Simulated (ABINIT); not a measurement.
**Run report: PtTeSe, geometry relaxation (part 4 of 4)**

PtTeSe (3 atoms in the cell); Kohn-Sham DFT of a periodic cell, r2SCAN, JTH PAW PBE v2.0, no spin polarisation (ABINIT 10.8.3); cutoff 517.02 eV, 4×4×2 k-mesh, fermi-dirac of 0.05 eV. The structure derives from a Materials Project entry.

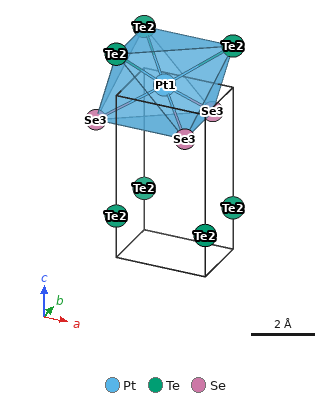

Fig. 1: The geometry at step 4 of the log (polyhedral view of the cell of the calculation, seen slightly off an axis; polyhedra are completed across the faces of the cell; atoms are numbered from 1 in the order of the input).

## Output, continued
```
 Cartesian coordinates (xcart) [bohr]
 -3.69940954770122E-10  4.27170682479996E+00  9.90529143478352E+00
 -3.69940693363496E-10  2.13585358901449E-10  2.57244919438968E+00
  3.69940662717474E+00  2.13585341250677E+00  7.52562643675820E+00
 Reduced coordinates (xred)
  3.33333333300000E-01  6.66666666700000E-01  9.90361917520169E-01
 -3.33333360913457E-11  3.33333360913457E-11  2.57201490097767E-01
  6.66666666633333E-01  3.33333333366667E-01  7.52435592382064E-01
 Cartesian forces (fcart) [Ha/bohr]; max,rms= 1.26001E-03 5.15850E-04 (free atoms)
  1.21309779930010E-29  7.00382340966668E-30  1.26000665294856E-03
 -6.06548899650048E-30 -3.50191170483334E-30 -7.12116810987354E-04
 -6.06548899650048E-30 -3.50191170483334E-30 -5.47889841961203E-04
 Gradient of E wrt nuclear positions in reduced coordinates (gred)
 -8.97548407718129E-29  1.95476165932569E-45 -1.26021940933199E-02
  4.48774203859064E-29 -6.58257468696211E-45  7.12237054318554E-03
  4.48774203859064E-29 -6.58257468696211E-45  5.47982355013432E-03
 Scale of Primitive Cell (acell) [bohr]
  7.39881325508936E+00  7.39881325518908E+00  1.00016885338100E+01
 Real space primitive translations (rprimd) [bohr]
  7.39881325508936E+00  0.00000000000000E+00  0.00000000000000E+00
 -3.69940662754468E+00  6.40756023687956E+00  0.00000000000000E+00
  0.00000000000000E+00  0.00000000000000E+00  1.00016885338100E+01
 Unitary Cell Volume (ucvol) [Bohr^3]=  4.74163466721769E+02
 Angles (23,13,12)= [degrees]
  9.00000000000000E+01  9.00000000000000E+01  1.19999999999554E+02
 Lengths [Bohr]
  7.39881325508936E+00  7.39881325518908E+00  1.00016885338100E+01
 Stress tensor in cartesian coordinates (strten) [Ha/bohr^3]
 -6.48073753916484E-06  0.00000000000000E+00  0.00000000000000E+00
  0.00000000000000E+00 -6.48073814818115E-06  0.00000000000000E+00
  0.00000000000000E+00  0.00000000000000E+00 -7.98005633295684E-07
 Total energy (etotal) [Ha]=  3.64523818838468E+01

 Difference of energy with previous step (new-old):
           Absolute (Ha)=-1.62799E-05
           Relative     =-4.46607E-07

--- Iteration: ( 8/60) Internal Cycle: (1/1)
--------------------------------------------------------------------------------

---SELF-CONSISTENT-FIELD CONVERGENCE--------------------------------------------

--- !BeginCycle
iteration_state: {dtset: 1, itime: 8, icycle: 1, }
solver: {iscf: 17, nstep: 100, nline: 4, wfoptalg: 10, }
tolerances: {tolvrs: 1.00E-07, }
...

     iter   Etot(hartree)      deltaE(h)  residm     nres2
 ETOT  1   36.452301224326     3.645E+01 1.348E-06 1.535E-02
 ETOT  2   36.452356656746     5.543E-05 4.005E-07 6.840E-03
 ETOT  3   36.452381112376     2.446E-05 2.052E-06 6.283E-04
 ETOT  4   36.452376972609    -4.140E-06 3.680E-07 3.143E-04
 ETOT  5   36.452376985220     1.261E-08 3.205E-07 1.608E-04
 ETOT  6   36.452376316597    -6.686E-07 1.747E-07 4.280E-05
 ETOT  7   36.452376130843    -1.858E-07 3.217E-07 4.963E-06
 ETOT  8   36.452376110445    -2.040E-08 1.753E-07 2.415E-06
 ETOT  9   36.452376112574     2.129E-09 3.202E-07 1.604E-06
 ETOT 10   36.452376110051    -2.523E-09 1.759E-07 1.989E-07
 ETOT 11   36.452376109547    -5.044E-10 3.228E-07 4.050E-08

 At SCF step   11       nres2   =  4.05E-08 < tolvrs=  1.00E-07 =>converged.

Result for kinetic energy density :

--------------------------------------------------------------------------------
 Total kinetic energy density [Ha/Bohr^3]
)     Maximum=    3.4507E-01  at reduced coord.    0.2708    0.7292    0.0469
)     Minimum=    1.3845E-03  at reduced coord.    0.3333    0.6667    0.5156
   Integrated=    1.3818E+01
--------------------------------------------------------------------------------

 Cartesian components of stress tensor (hartree/bohr^3)
  sigma(1 1)= -5.55279423E-07  sigma(3 2)=  0.00000000E+00
  sigma(2 2)= -5.55280031E-07  sigma(3 1)=  0.00000000E+00
  sigma(3 3)=  7.53068848E-07  sigma(2 1)=  0.00000000E+00

--- !ResultsGS
iteration_state: {dtset: 1, itime: 8, icycle: 1, }
comment   : Summary of ground state results
lattice_vectors:
- [  7.4054093,   0.0000000,   0.0000000, ]
- [ -3.7027046,   6.4132725,   0.0000000, ]
- [  0.0000000,   0.0000000,   9.9932721, ]
lattice_lengths: [   7.40541,    7.40541,    9.99327, ]
lattice_angles: [ 90.000,  90.000, 120.000, ] # degrees, (23, 13, 12)
lattice_volume:   4.7460955E+02
convergence: {deltae: -5.044E-10, res2:  4.050E-08, residm:  3.228E-07, diffor: null, }
etotal    :   3.64523761E+01
entropy   :   0.00000000E+00
fermie    :  -2.68558520E-02
cartesian_stress_tensor: # hartree/bohr^3
- [ -5.55279423E-07,   0.00000000E+00,   0.00000000E+00, ]
- [  0.00000000E+00,  -5.55280031E-07,   0.00000000E+00, ]
- [  0.00000000E+00,   0.00000000E+00,   7.53068848E-07, ]
pressure_GPa:   3.5059E-03
xred      :
- [  3.3333E-01,   6.6667E-01,   9.9114E-01, Pt]
- [ -3.3333E-11,   3.3333E-11,   2.5695E-01, Te]
- [  6.6667E-01,   3.3333E-01,   7.5191E-01, Se]
cartesian_forces: # hartree/bohr
- [ -0.00000000E+00,  -0.00000000E+00,  -3.15334817E-04, ]
- [ -0.00000000E+00,  -0.00000000E+00,  -1.29063843E-04, ]
- [ -0.00000000E+00,  -0.00000000E+00,   4.44398660E-04, ]
force_length_stats: {min:   1.29063843E-04, max:   4.44398660E-04, mean:   2.96265773E-04, }
...

 Integrated electronic density in atomic spheres:
 ------------------------------------------------
 Atom  Sphere_radius  Integrated_density
    1        2.51622          8.64718706
    2        2.31107          3.08843277
    3        2.21132          3.89074588

---OUTPUT-----------------------------------------------------------------------

 Cartesian coordinates (xcart) [bohr]
 -3.70271991701379E-10  4.27551502991765E+00  9.90475001184542E+00
 -3.70270493628235E-10  2.13775769173079E-10  2.56773435927717E+00
  3.70270462954892E+00  2.13775751506571E+00  7.51404983507796E+00
 Reduced coordinates (xred)
  3.33333333300000E-01  6.66666666700000E-01  9.91141831523507E-01
 -3.33333360913457E-11  3.33333360913457E-11  2.56946306840271E-01
  6.66666666633333E-01  3.33333333366667E-01  7.51910861636223E-01
 Cartesian forces (fcart) [Ha/bohr]; max,rms= 4.44399E-04 1.86662E-04 (free atoms)
 -0.00000000000000E+00 -0.00000000000000E+00 -3.15334816737947E-04
 -0.00000000000000E+00 -0.00000000000000E+00 -1.29063842890044E-04
 -0.00000000000000E+00 -0.00000000000000E+00  4.44398659627990E-04
 Gradient of E wrt nuclear positions in reduced coordinates (gred)
  0.00000000000000E+00 -0.00000000000000E+00  3.15122662618279E-03
  0.00000000000000E+00 -0.00000000000000E+00  1.28977010023783E-03
 -0.00000000000000E+00 -0.00000000000000E+00 -4.44099672642061E-03
 Scale of Primitive Cell (acell) [bohr]
  7.40540925983839E+00  7.40540925993820E+00  9.99327209973632E+00
 Real space primitive translations (rprimd) [bohr]
  7.40540925983839E+00  0.00000000000000E+00  0.00000000000000E+00
 -3.70270462991920E+00  6.41327254455581E+00  0.00000000000000E+00
  0.00000000000000E+00  0.00000000000000E+00  9.99327209973632E+00
 Unitary Cell Volume (ucvol) [Bohr^3]=  4.74609551325711E+02
 Angles (23,13,12)= [degrees]
  9.00000000000000E+01  9.00000000000000E+01  1.19999999999554E+02
 Lengths [Bohr]
  7.40540925983839E+00  7.40540925993820E+00  9.99327209973632E+00
 Stress tensor in cartesian coordinates (strten) [Ha/bohr^3]
 -5.55279422592009E-07  0.00000000000000E+00  0.00000000000000E+00
  0.00000000000000E+00 -5.55280030685446E-07  0.00000000000000E+00
  0.00000000000000E+00  0.00000000000000E+00  7.53068848353272E-07
 Total energy (etotal) [Ha]=  3.64523761095465E+01

 Difference of energy with previous step (new-old):
           Absolute (Ha)=-5.77430E-06
           Relative     =-1.58407E-07

 At Broyd/MD step   8, gradients are converged :
  max grad (force/stress) = 4.4440E-04 < tolmxf= 5.0000E-04 ha/bohr (free atoms)

================================================================================

 ----iterations are completed or convergence reached----

 Mean square residual over all n,k,spin=   27.082E-10; max=  32.277E-08
 reduced coordinates (array xred) for    3 atoms
       0.333333333300      0.666666666700      0.991141831524
      -0.000000000033      0.000000000033      0.256946306840
       0.666666666633      0.333333333367      0.751910861636
 rms dE/dt=  1.8658E-03; max dE/dt=  3.2205E-03; dE/dt below (all hartree)
    1       0.000000000000      0.000000000000      0.003220513642
    2       0.000000000000      0.000000000000      0.001359057117
    3       0.000000000000      0.000000000000     -0.004371709710

 cartesian coordinates (angstrom) at end:
    1     -0.00000000019594     2.26250511717077     5.24136798240401
    2     -0.00000000019594     0.00000000011313     1.35878650566028
    3      1.95938690733305     1.13125255864195     3.97626393161516

 cartesian forces (hartree/bohr) at end:
    1     -0.00000000000000    -0.00000000000000    -0.00031533481674
    2     -0.00000000000000    -0.00000000000000    -0.00012906384289
    3     -0.00000000000000    -0.00000000000000     0.00044439865963
 frms,max,avg= 1.8666181E-04 4.4439866E-04   0.000E+00  0.000E+00 -6.933E-06 h/b

 cartesian forces (eV/Angstrom) at end:
    1     -0.00000000000000    -0.00000000000000    -0.01621516823493
    2     -0.00000000000000    -0.00000000000000    -0.00663672964235
    3     -0.00000000000000    -0.00000000000000     0.02285189787728
 frms,max,avg= 9.5985363E-03 2.2851898E-02   0.000E+00  0.000E+00 -3.565E-04 e/A
 length scales=  7.405409259838  7.405409259938  9.993272099736 bohr
              =  3.918773815058  3.918773815111  5.288211853946 angstroms
 Fermi (or HOMO) energy (hartree) =  -0.02686   Average Vxc (hartree)=  -0.39920
 Eigenvalues (hartree) for nkpt=   8  k points:
 kpt#   1, nband= 15, wtk=  0.03125, kpt=  0.0000  0.0000  0.0000 (reduced coord)
  -0.58635   -0.47206   -0.28108   -0.24940   -0.24940   -0.17159   -0.17159   -0.12807
  -0.05810   -0.05810    0.00153    0.02325    0.02325    0.09792    0.15237
      occupation numbers for kpt#   1
   2.00000    2.00000    2.00000    2.00000    2.00000    2.00000    2.00000    2.00000
   2.00000    2.00000    0.00000    0.00000    0.00000    0.00000    0.00000
 prteigrs : prtvol=0 or 1, do not print more k-points.

--- !EnergyTerms
iteration_state     : {dtset: 1, itime: 8, icycle: 1, }
comment             : Components of total free energy in Hartree
kinetic             :  1.38181908782134E+01
hartree             :  8.55607108704061E+00
xc                  : -1.26810014873441E+01
Ewald energy        : -4.12144255187338E+01
psp_core            :  8.03089486914540E+00
local_psp           : -2.57178703608747E+01
PAW spherical_terms :  8.56606420168090E+01
internal            :  3.64525014842559E+01
'-kT*entropy'       : -3.10935661737152E-04
total_energy        :  3.64521905485942E+01
total_energy_eV     :  9.91914636529894E+02
...

--- !EnergyTermsDC
iteration_state     : {dtset: 1, itime: 8, icycle: 1, }
comment             : '"Double-counting" decomposition of free energy'
band_energy         : -5.22422943070900E+00
Ewald energy        : -4.12144255187338E+01
psp_core            :  8.03089486914540E+00
xc_dc               : -1.09884689300831E+01
PAW spherical_terms :  8.58489160555888E+01
internal            :  3.64526870452083E+01
'-kT*entropy'       : -3.10935661737152E-04
total_energy_dc     :  3.64523761095465E+01
total_energy_dc_eV  :  9.91919685900641E+02
...

--- !EnergyTermsWithPAWCore
iteration_state     : {dtset: 1, itime: 8, icycle: 1, }
comment             : 'Components of total free energy, including PAW core contributions'
Total energy        : -2.76398853110705E+04
Total energy DC     : -2.76398851255095E+04
Total energy (eV)   : -7.52119594994155E+05
Total energy DC (eV): -7.52119589944784E+05
...

 rms coord change=  1.8103E-03   atom, delta coord (reduced):
     1        0.000000000000      0.000000000000     -0.001343828476
     2        0.000000000000      0.000000000000      0.004331636840
     3        0.000000000000      0.000000000000     -0.002987808364

 Cartesian components of stress tensor (hartree/bohr^3)
  sigma(1 1)= -5.55279423E-07  sigma(3 2)=  0.00000000E+00
  sigma(2 2)= -5.55280031E-07  sigma(3 1)=  0.00000000E+00
  sigma(3 3)=  7.53068848E-07  sigma(2 1)=  0.00000000E+00

-Cartesian components of stress tensor (GPa)         [Pressure=  3.5059E-03 GPa]
- sigma(1 1)= -1.63368846E-02  sigma(3 2)=  0.00000000E+00
- sigma(2 2)= -1.63369025E-02  sigma(3 1)=  0.00000000E+00
- sigma(3 3)=  2.21560505E-02  sigma(2 1)=  0.00000000E+00

== END DATASET(S) ==============================================================
================================================================================

 -outvars: echo values of variables after computation  --------
            acell      7.4054092598E+00  7.4054092599E+00  9.9932720997E+00 Bohr
           etotal      3.6452376110E+01
            fcart     -0.0000000000E+00 -0.0000000000E+00 -3.1533481674E-04
                      -0.0000000000E+00 -0.0000000000E+00 -1.2906384289E-04
                      -0.0000000000E+00 -0.0000000000E+00  4.4439865963E-04
            rprim      1.0000000000E+00  0.0000000000E+00  0.0000000000E+00
                      -4.9999999999E-01  8.6602540379E-01  0.0000000000E+00
                       0.0000000000E+00  0.0000000000E+00  1.0000000000E+00
           strten     -5.5527942259E-07 -5.5528003069E-07  7.5306884835E-07
                       0.0000000000E+00  0.0000000000E+00  0.0000000000E+00
           xangst     -1.9593949971E-10  2.2625051172E+00  5.2413679824E+00
                      -1.9593870696E-10  1.1312526521E-10  1.3587865057E+00
                       1.9593869073E+00  1.1312525586E+00  3.9762639316E+00
             xred      3.3333333330E-01  6.6666666670E-01  9.9114183152E-01
                      -3.3333336091E-11  3.3333336091E-11  2.5694630684E-01
                       6.6666666663E-01  3.3333333337E-01  7.5191086164E-01
 Calculation completed.
```

## Trajectory as extended XYZ (Å, eV, eV/Å), 8 frames, from step=0 to step=7
```
3
Lattice="3.9077 0.0000 0.0000 -1.9538 3.3841 0.0000 0.0000 0.0000 5.3424" Properties=species:S:1:pos:R:3:forces:R:3 step=0 energy=991.92352
Pt    0.0000    2.2561    5.3023    0.0000   0.0000  -0.1797
Te    0.0000    0.0000    1.3496    0.0000   0.0000   0.2404
Se    1.9538    1.1280    4.0330    0.0000   0.0000  -0.0607
3
Lattice="3.9115 0.0000 0.0000 -1.9558 3.3875 0.0000 0.0000 0.0000 5.3455" Properties=species:S:1:pos:R:3:forces:R:3 step=1 energy=991.92206
Pt    0.0000    2.2583    5.3035    0.0000   0.0000  -0.1291
Te    0.0000    0.0000    1.3528    0.0000   0.0000   0.1669
Se    1.9558    1.1292    4.0347    0.0000   0.0000  -0.0378
3
Lattice="3.9159 0.0000 0.0000 -1.9579 3.3913 0.0000 0.0000 0.0000 5.3479" Properties=species:S:1:pos:R:3:forces:R:3 step=2 energy=991.92084
Pt    0.0000    2.2608    5.3005    0.0000   0.0000  -0.0057
Te    0.0000    0.0000    1.3595    0.0000   0.0000   0.0307
Se    1.9579    1.1304    4.0357    0.0000   0.0000  -0.0250
3
Lattice="3.9156 0.0000 0.0000 -1.9578 3.3910 0.0000 0.0000 0.0000 5.3464" Properties=species:S:1:pos:R:3:forces:R:3 step=3 energy=991.92070
Pt    0.0000    2.2607    5.2988    0.0000   0.0000   0.0013
Te    0.0000    0.0000    1.3608    0.0000   0.0000   0.0130
Se    1.9578    1.1303    4.0332    0.0000   0.0000  -0.0144
3
Lattice="3.9134 0.0000 0.0000 -1.9567 3.3891 0.0000 0.0000 0.0000 5.3391" Properties=species:S:1:pos:R:3:forces:R:3 step=4 energy=991.92050
Pt    0.0000    2.2594    5.2910    0.0000   0.0000   0.0113
Te    0.0000    0.0000    1.3636    0.0000   0.0000  -0.0148
Se    1.9567    1.1297    4.0237    0.0000   0.0000   0.0036
3
Lattice="3.9135 0.0000 0.0000 -1.9568 3.3892 0.0000 0.0000 0.0000 5.3305" Properties=species:S:1:pos:R:3:forces:R:3 step=5 energy=991.92029
Pt    0.0000    2.2595    5.2825    0.0000   0.0000   0.0069
Te    0.0000    0.0000    1.3638    0.0000   0.0000  -0.0218
Se    1.9568    1.1297    4.0146    0.0000   0.0000   0.0149
3
Lattice="3.9153 0.0000 0.0000 -1.9576 3.3907 0.0000 0.0000 0.0000 5.2927" Properties=species:S:1:pos:R:3:forces:R:3 step=6 energy=991.91984
Pt    0.0000    2.2605    5.2417    0.0000   0.0000   0.0648
Te    0.0000    0.0000    1.3613    0.0000   0.0000  -0.0366
Se    1.9576    1.1302    3.9824    0.0000   0.0000  -0.0282
3
Lattice="3.9188 0.0000 0.0000 -1.9594 3.3938 0.0000 0.0000 0.0000 5.2882" Properties=species:S:1:pos:R:3:forces:R:3 step=7 energy=991.91969
Pt    0.0000    2.2625    5.2414    0.0000   0.0000  -0.0162
Te    0.0000    0.0000    1.3588    0.0000   0.0000  -0.0066
Se    1.9594    1.1313    3.9763    0.0000   0.0000   0.0229
```

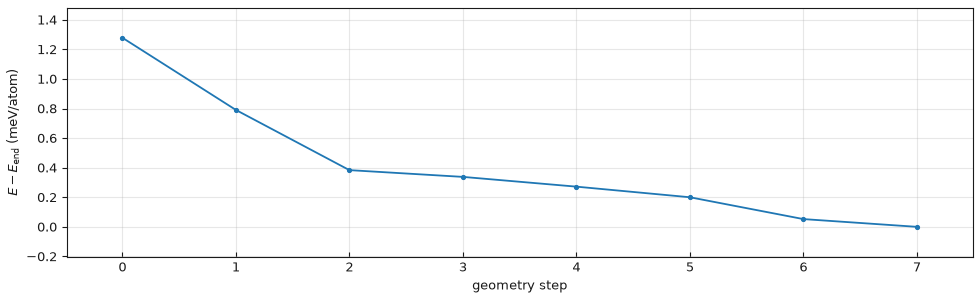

Fig. 2: Progress of the relaxation, step by step (steps are counted from 0).

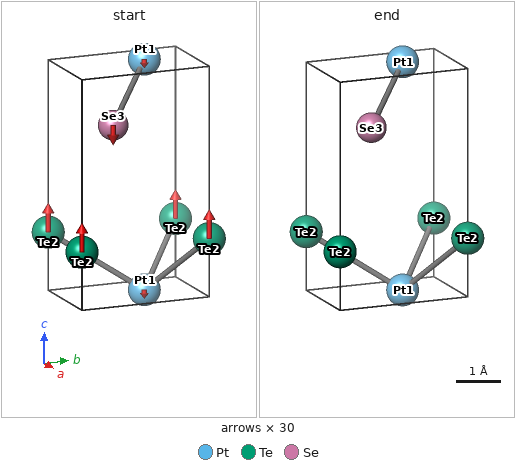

Fig. 3: Before (left) and after (right) the relaxation, at one scale (ball-and-stick view of the cell of the calculation, seen slightly off an axis). The red arrows give the displacements (without the part carried along by the change of the cell), magnified 30 times. Over 7 geometry steps the energy falls by 1.3 meV per atom. Largest force component: 0.24 eV/Å at the start, 0.023 eV/Å at the end. Te2 moves most relative to the cell: 0.023 Å. Largest moves by element: Te 0.023 Å, Se 0.016 Å, Pt 0.007 Å. The drawn cell changes as follows: a = b 3.908 → 3.919 Å (+0.3 %), c 5.342 → 5.288 Å (−1.0 %); the volume changes by −0.5 %. Distances before and after: Pt1–Te2 2.650 → 2.664 Å. The space group stays P3m1 (No. 156). (Atoms are counted from 1 in the order of the input.)

This output came from the following input.

## Input file
```
# Pseudopotentials
pp_dirpath "./"
pseudos "Pt.GGA_PBE-JTH.xml, Te.GGA_PBE-JTH.xml, Se.GGA_PBE-JTH.xml"

# Structure
acell 3.9076674072 3.9076674072 5.34241448 Angstrom
rprim
     1.0000000000     0.0000000000     0.0000000000
    -0.5000000000     0.8660254038     0.0000000000
     0.0000000000     0.0000000000     1.0000000000
ntypat 3
znucl 78 52 34
natom 3
typat 1 2 3
xred
     0.3333333333     0.6666666667     0.9924856600
     0.0000000000     0.0000000000     0.2526146700
     0.6666666667     0.3333333333     0.7548986700
chkprim 0
chksymtnons 0
tolsym 1.0e-6

# Plane-wave basis
ecut 19.0
pawecutdg 38.0
pawovlp -1

# k points
kptopt 1
ngkpt 4 4 2
nshiftk 1
shiftk 0.0 0.0 0.0

# Exchange and correlation
ixc -497498
usekden 1
pawxcdev 0

# Bands and occupations
nband 15
occopt 3
tsmear 0.05 eV

# SCF cycle
nstep 100
tolvrs 1.0e-7

# Output
iomode 3
prtwf 0
prtden 0
prteig 0
prtebands 0

# Relaxation
ionmov 22
ntime 60
tolmxf 0.0005
optcell 2
dilatmx 1.08
ecutsm 0.5
```

Command:
```bash
abinit run.abi > log 2>&1
```

## Key numbers

- outcome: converged
- space group (tolerance 0.01 Å): P3m1 (156)
- electrons treated: 22
- free energy: 991.9197 eV
- Fermi energy: −0.731 eV
- gap on the k-point mesh: none (metallic)
- pressure: 0.00 GPa
- final volume: 70.33 Å³
- largest force (length of the vector) at the end: 0.023 eV/Å
- final cell: a = 3.919 Å, b = 3.919 Å, c = 5.288 Å, α = 90.00°, β = 90.00°, γ = 120.00°
- hardware: 1 thread of Arm Neoverse V1, 24 GiB of memory available, shared host
- wall time: 5.8 min
- peak memory: 0.18 GiB

## Remarks

Spin–orbit coupling is left out, which matters for Pt. The k-point mesh is coarse for a cell of this size, so the results may not be converged.
